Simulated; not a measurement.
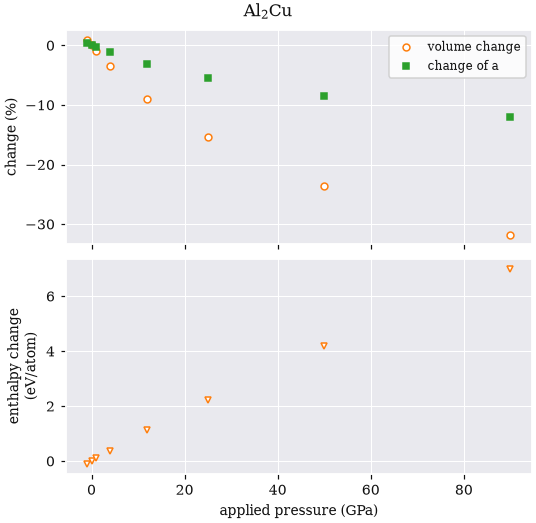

The picture above shows the volume change, change of a and enthalpy change against applied pressure for Al₂Cu, space group Fm-3m (No. 225).

Cell as given: a = 4.049 Å, b = 4.049 Å, c = 4.049 Å, α = 120.00°, β = 120.00°, γ = 90.00°; 3 atoms.

Calculation: volume, enthalpy and cell of a crystal along a series of hydrostatic pressures at zero temperature, keeping its symmetry; changes are against the given cell; the k mesh follows the cell and the gap; plane waves with PAW datasets, Γ-centred k mesh; energies extrapolated to zero smearing. Level: PBEsol, no spin polarisation.

- wave cutoff: 420 eV
- occupations: Gaussian
- k mesh at zero pressure: 14×14×14
- smearing width at zero pressure: 0.1 eV

The change of b equals the change of a; the change of c equals the change of a.

Read off the course of the volume change.

It falls from 0.98 % at applied pressure −1 GPa to −31.76 % at 90 GPa.

Read off the course of the change of a.

It falls from 0.33 % at applied pressure −1 GPa to −11.96 % at 90 GPa.

Limits of the calculation: far from the equilibrium volume; structure snapped to symmetry.

Time and hardware: 8 timed runs behind this (inputs of 3 atoms) needed 6.5 to 16 s of wall time each (median 7.6 s), on 1 to 2 threads of AMD EPYC 9R45 (Zen 5) or Intel Xeon Platinum 8488C (Sapphire Rapids). Among them: PBEsol cell relaxation, 16 s on 2 threads. The hosts were shared, and the program was a development build.
